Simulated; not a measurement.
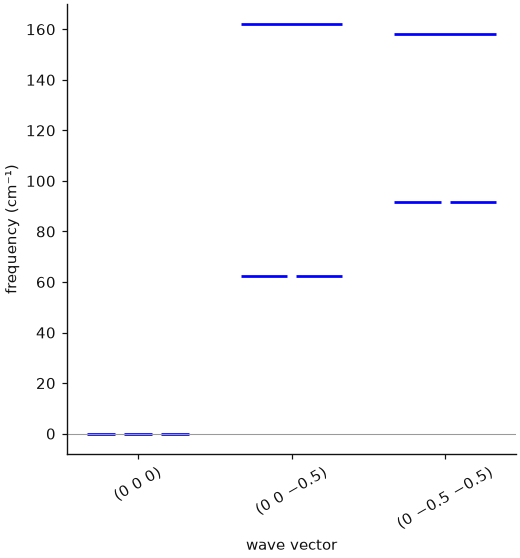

The figure shows the phonon frequencies at several wave vectors (in fractions of the reciprocal vectors of the given cell). Imaginary frequencies are drawn as negative.

How it was computed, with an electronic-structure code: harmonic phonon frequencies at the irreducible points of a q mesh with atoms at rest in the given cell, q in fractions of the reciprocal cell vectors, no long-range term at q = 0, imaginary frequencies are negative, the first points where there are many; plane waves with PAW datasets. Level: PBEsol, no spin polarisation.

For which of these solids was it computed?
A. Mo, Im-3m (No. 229), 15.6 Å³/atom
B. Au, Fm-3m (No. 225), 16.7 Å³/atom
C. BiTe, Fm-3m (No. 225), 32.8 Å³/atom

Answer. B, Au: modes from 0.0 to 161.9 cm⁻¹. The others give: BiTe, modes from 0.0 to 109.4 cm⁻¹; Mo, modes from 0.0 to 255.6 cm⁻¹.

For Au, limits of the calculation: metal sensitive to the k mesh.

For BiTe, limits of the calculation: levels loosely converged; metal sensitive to the k mesh; vibrations at or below zero.

For Mo, limits of the calculation: levels loosely converged; metal sensitive to the k mesh.

Cost: 3 timed runs behind this (PBEsol phonon) needed 34 s to 17 min of wall time each, on 1 to 2 threads of various AMD EPYC and Intel Xeon processors. Launch command of the longest: `dft run input.yaml --threads 2 --pin off --max-ram 7168MiB --backend cpu --events-out ev --progress --plain --runs-dir out`. The hosts were shared, and the program was a development build.
